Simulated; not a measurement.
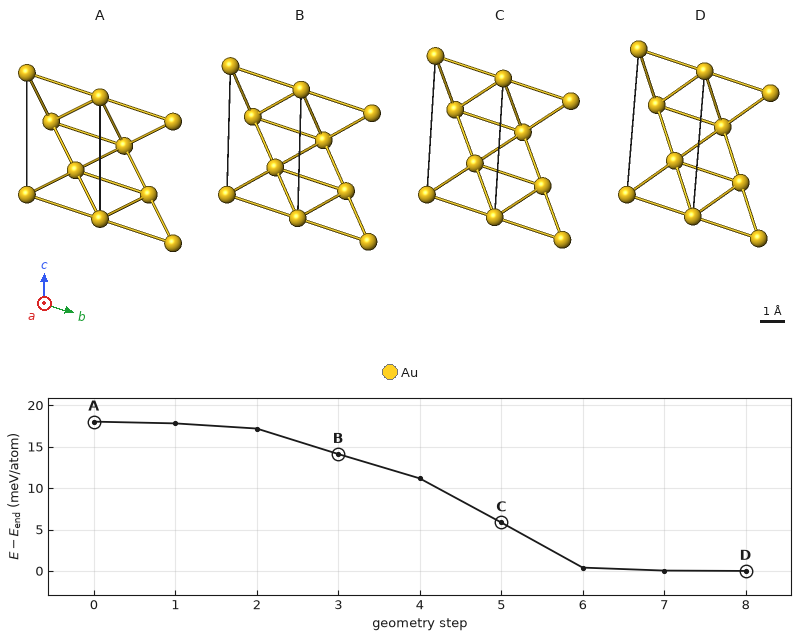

Frames of a relaxation of a crystal of Au (set up in Im-3m), marked on the history of the run. A ball-and-stick model of the cell of the calculation, repeated 1 × 2 × 1 with one cell outlined, seen along the a axis.

Case: 0 of 3 Au sites taken by Cu, cell and atoms relaxed.

All numbers below come from DFT r2SCAN, scalar-relativistic, plane waves, PAW.

Input file:
```yaml
crystal:
  lattice:
    - [3.2753759645, 0.0, 0.0]
    - [0.0, 3.2753759645, 0.0]
    - [-1.6376879823, -1.6376879823, 4.9130639468]
  atoms:
    - { symbol: Au, position: [0.0, 0.0, 0.0] }
    - { symbol: Au, position: [0.3333333333, 0.3333333333, 0.6666666667] }
    - { symbol: Au, position: [0.6666666667, 0.6666666667, 0.3333333333] }
basis:
  ecutwfc: 500
kpoints:
  mp_grid: { grid: [14, 14, 14] }
hamiltonian:
  xc: r2scan
scf:
  occupations: { method: gaussian, width: 0.1 }
output:
  forces: true
  stress: true
  eigenvalues: true
relax:
  adjacent_minimum: "off"
  f_tol: 0.015
  max_steps: 60
  cell: { stress_tol: 0.15 }
```

Command:
```bash
dft run input.yaml --threads 1 --pin off --max-ram 2560MiB --backend cpu --events-out ev --progress --plain --runs-dir out
```

### Describe the path.

The run was cut off at its time limit before it had confirmed the relaxation, so the last structure need not be the relaxed one. Over 8 geometry steps the energy falls by 18.0 meV per atom. All forces vanish by symmetry, so only the cell relaxes. Pressure: 0.36 GPa at the start and 0.07 GPa at the end. The atoms keep their places relative to the cell (all moves are under 0.005 Å). The volume changes by −0.3 %, with a = b 3.275 → 2.954 Å (−9.8 %), c 5.432 → 6.377 Å (+17.4 %), α 107.5° → 103.4°, β 107.5° → 103.4°. Some distances before and after: Au1–Au1 3.275 → 2.954 Å, Au1–Au2 2.837 → 2.898 Å. The space group (tolerance 0.01 Å) goes from Im-3m (No. 229) to I4/mmm (No. 139). From step 0 to 3: energy −3.9 meV per atom. From step 3 to 5: volume −0.1 %, energy −8.3 meV per atom. From step 5 to 8: volume −0.1 %, energy −5.9 meV per atom.

```
step  E − E(0), meV/atom  pressure, GPa  volume, Å³/atom
   0                0.00           0.36           17.569
   1               -0.21          -0.74           17.697
   2               -0.83          -0.65           17.684
   3               -3.91           0.38           17.558
   4               -6.85           0.81           17.501
   5              -12.17           0.26           17.540
   6              -17.62           0.76           17.453
   7              -17.98          -0.29           17.564
   8              -18.03           0.07           17.521
```

Time and hardware: the r2SCAN cell relaxation behind this (3 atoms in its input) was stopped at its time limit after 14 min of wall time on one thread of AMD EPYC (Zen 3), with a peak memory of 0.75 GiB. The host was shared, and the program was a development build.
